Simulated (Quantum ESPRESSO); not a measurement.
**A series of single points on W**

System: W (Im-3m, 1 atom in the cell).
Method: Kohn-Sham DFT of a periodic cell, AM05, PseudoDojo 0.4.1 SR PBE standard, no spin polarisation (Quantum ESPRESSO 7.5).

The 7 runs differ only in the geometry, by an even scaling of the cell at fixed fractional positions. The structure derives from an entry of the Crystallography Open Database.

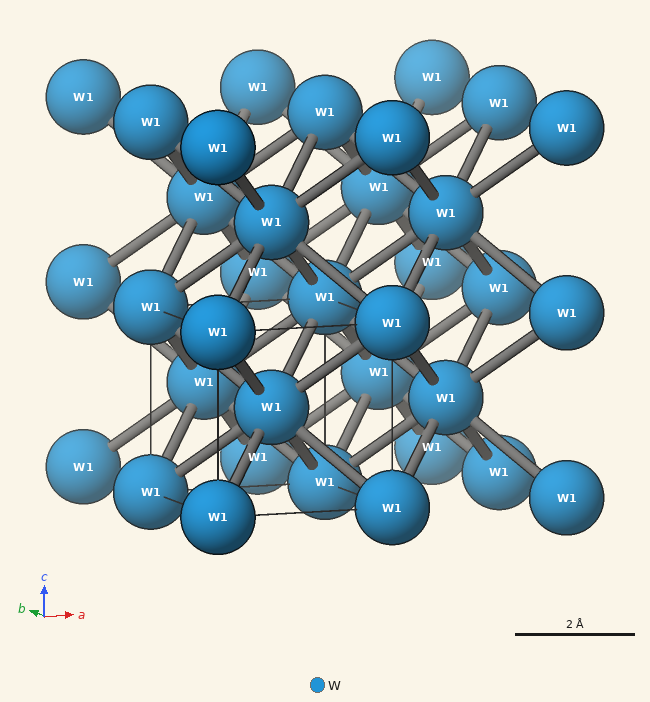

Figure 1. The structure of run 4 (ball-and-stick view of the cell 2 times as large as that of the calculation, set on its symmetry axes, repeated 2 × 2 × 2, seen slightly off an axis; atoms are numbered from 1 in the order of the input).

## Input of run 4
```
&CONTROL
  calculation = 'scf'
  prefix = 'pwscf'
  outdir = './tmp'
  pseudo_dir = './pseudo'
  tprnfor = .true.
  tstress = .true.
  disk_io = 'nowf'
/
&SYSTEM
  ibrav = 0
  nat = 1
  ntyp = 1
  ecutwfc = 74
  nbnd = 13
  input_dft = 'XC-000I-000I-120L-135L-000I-000I'
  occupations = 'smearing'
  smearing = 'fd'
  degauss = 0.00367493
/
&ELECTRONS
  conv_thr = 2d-10
  electron_maxstep = 120
  mixing_beta = 0.5
/
ATOMIC_SPECIES
W    183.8400 W.upf
CELL_PARAMETERS angstrom
  -1.5823450000    1.5823450000    1.5823450000
   1.5823450000   -1.5823450000    1.5823450000
   1.5823450000    1.5823450000   -1.5823450000
ATOMIC_POSITIONS crystal
W      0.0000000000    0.0000000000    0.0000000000
K_POINTS automatic
12 12 12 0 0 0
```

Command:
```bash
OMP_NUM_THREADS=1 pw.x -in pw.in > pw.out
```

Run 3 differs from it as follows:
```diff
-  -1.5823450000    1.5823450000    1.5823450000
-   1.5823450000   -1.5823450000    1.5823450000
-   1.5823450000    1.5823450000   -1.5823450000
+  -1.5717249149    1.5717249149    1.5717249149
+   1.5717249149   -1.5717249149    1.5717249149
+   1.5717249149    1.5717249149   -1.5717249149
```

## Results, with one run withheld

| run | volume per atom (Å³) | free energy per atom, from the lowest run given (meV) | pressure (GPa) |
| --- | --- | --- | --- |
| 1 | 14.897 | 40.07 | 17.81 |
| 2 | 15.214 | 12.49 | 10.04 |
| 3 | 15.531 | ? | ? |
| 4 | 15.848 | 0.00 | −3.44 |
| 5 | 16.165 | 12.53 | −9.28 |
| 6 | 16.482 | 36.07 | −14.57 |
| 7 | 16.798 | 69.58 | −19.36 |

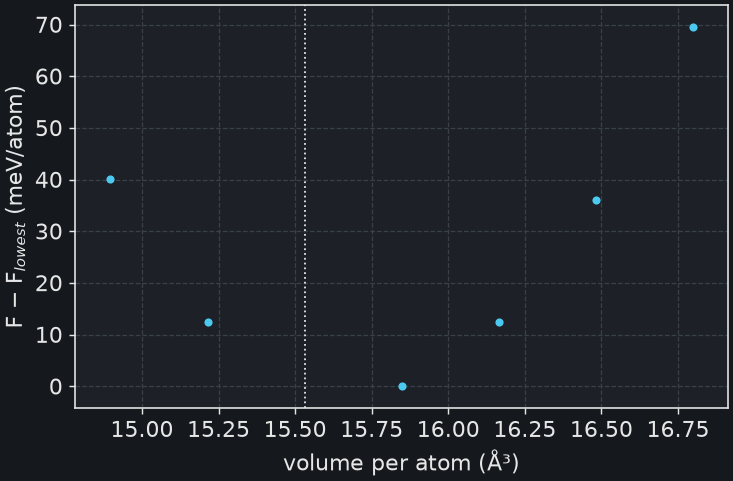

Figure 2. Free energy per atom of the runs given; the dotted line marks run 3.

Fit the runs given and predict run 3.

A cubic polynomial in V^(−2/3) (the Birch–Murnaghan form), fitted to the 6 runs given, misses them by at most 0.02 meV per atom. With x = V^(−2/3) − 0.15830 Å⁻², it reads F = 0.66107 − 3691.4 x + 1.3815e+06 x² − 1.3986e+06 x³ (meV per atom). At run 3 it gives −0.42 meV per atom, and the run itself gives −0.43. The slope of the fit gives a pressure −dF/dV of 3.05 GPa there, and the run prints 2.97 GPa. The two needn't agree exactly: the fit is approximate, and the printed stress carries an error of its own. The fit has its minimum at 15.678 Å³ per atom, where V d²F/dV² gives 319 GPa: the bulk modulus at this level, since symmetry fixes the shape and the positions.

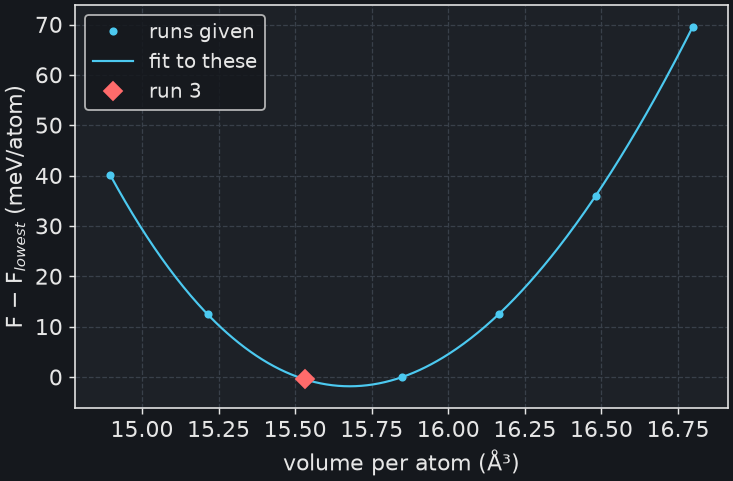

Figure 3. The fit and the withheld run.

## Some lines of the output (run 3)
```
[...]
     unit-cell volume          =     104.8060 (a.u.)^3
     number of k points=    72  Fermi-Dirac smearing, width (Ry)=  0.0037
     total energy              =    -151.32910209 Ry
     total energy              =    -151.33329054 Ry
     total energy              =    -151.33358472 Ry
     total energy              =    -151.33359733 Ry
     total energy              =    -151.33359981 Ry
     total energy              =    -151.33360006 Ry
     total energy              =    -151.33360005 Ry
     the Fermi energy is    22.8734 ev
!    total energy              =    -151.33360006 Ry
     The total energy is F=E-TS. E is the sum of the following terms:
     Computing stress (Cartesian axis) and pressure
          total   stress  (Ry/bohr**3)                   (kbar)     P=       29.73
```

Notes: Also noted for this run: potentials made for another functional. Points of doubt noted for this run: potentials made for another functional. Spin–orbit coupling is left out, which matters for W.

Time and hardware: 7 timed runs behind this (AM05 single point) needed 15 to 17 s of wall time each (median 16 s), on one thread of Arm Neoverse V1. The hosts were shared, so the times are rough.
